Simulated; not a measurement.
System: SiW₃.

The calculation's input:

```
crystal:
  lattice:
    - [0.0, -5.2075323816, 0.0]
    - [-5.2075323816, 0.0, 0.0]
    - [0.0, 0.0, -5.2075323816]
  atoms:
    - { symbol: Si, position: [0.0264781498, 0.0264781498, 0.0] }
    - { symbol: Si, position: [0.4735218502, 0.4735218502, 0.5] }
    - { symbol: W, position: [0.5055199018, 0.5055199018, 0.0] }
    - { symbol: W, position: [0.9944800982, 0.9944800982, 0.5] }
    - { symbol: W, position: [0.513805248, -0.0055199018, 0.0] }
    - { symbol: W, position: [-0.013805248, 0.5055199018, 0.5] }
    - { symbol: W, position: [-0.0055199018, 0.513805248, 0.0] }
    - { symbol: W, position: [0.5055199018, -0.013805248, 0.5] }
basis:
  ecutwfc: 420
kpoints:
  mp_grid: { grid: [10, 10, 10] }
hamiltonian:
  xc: pbe
scf:
  occupations: { method: gaussian, width: 0.15 }
output:
  forces: true
  stress: true
  eigenvalues: true
  write_density: true
  write_potential: true
  elf: true
  volumetric_format: npy
```

Command:

```sh
dft run input.yaml --threads 2 --pin off --max-ram 5120MiB --backend cpu --events-out ev --progress --plain --runs-dir out
```

Below, planes, directions and counts refer to the conventional cell (a = 7.36 Å, b = 7.36 Å, c = 5.21 Å, α = 90.00°, β = 90.00°, γ = 90.00°).

Space group Cmcm; a cell that goes back to a database of computed crystals (as listed there, or changed since), not necessarily the ambient phase; not relaxed (largest force 1.3 eV/Å).

The calculation used DFT PBE, scalar-relativistic, plane waves, PAW.

Q: Predict the valence pseudo-density and electron localisation function between the atoms.

A: Si–W (2.54 Å): ρ at the midpoint is about 0.46 e/Å³; the ELF peaks at about 0.80 in the valence shell of Si, 0.9 Å from its nucleus, and is about 0.50 at the midpoint.
Si–W (2.67 Å): ρ at the midpoint is about 0.35 e/Å³; the ELF peaks at about 0.70 in the valence shell of Si, 0.9 Å from its nucleus, and is about 0.40 at the midpoint.

Q: Does the calculation give a band gap?

A: It is gapless in this calculation (a metal or semimetal).

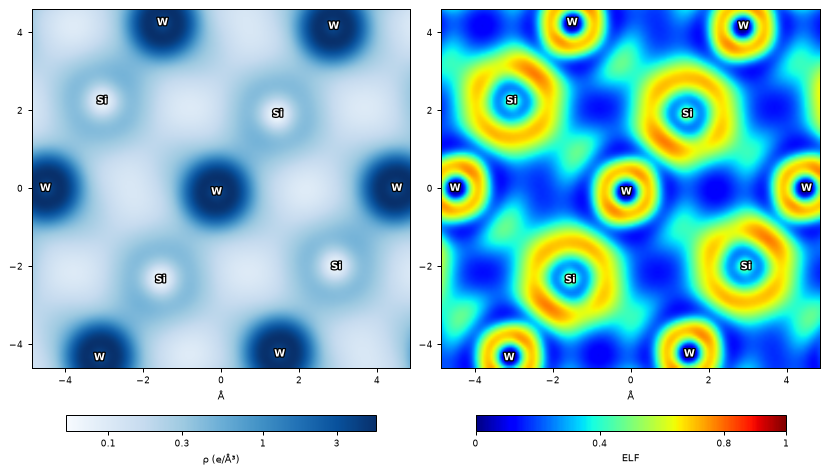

Computed valence pseudo-density and electron localisation function on the (111) plane of the conventional cell, in this order. 

Core electrons are frozen (PAW), and the valence fields are smoothed inside the atomic spheres.

The PBE single point behind this (8 atoms in its input) took 41 s of wall time on 2 threads of Arm Neoverse V2, with a peak memory of 1.1 GiB. The host was shared, and the program was a development build.
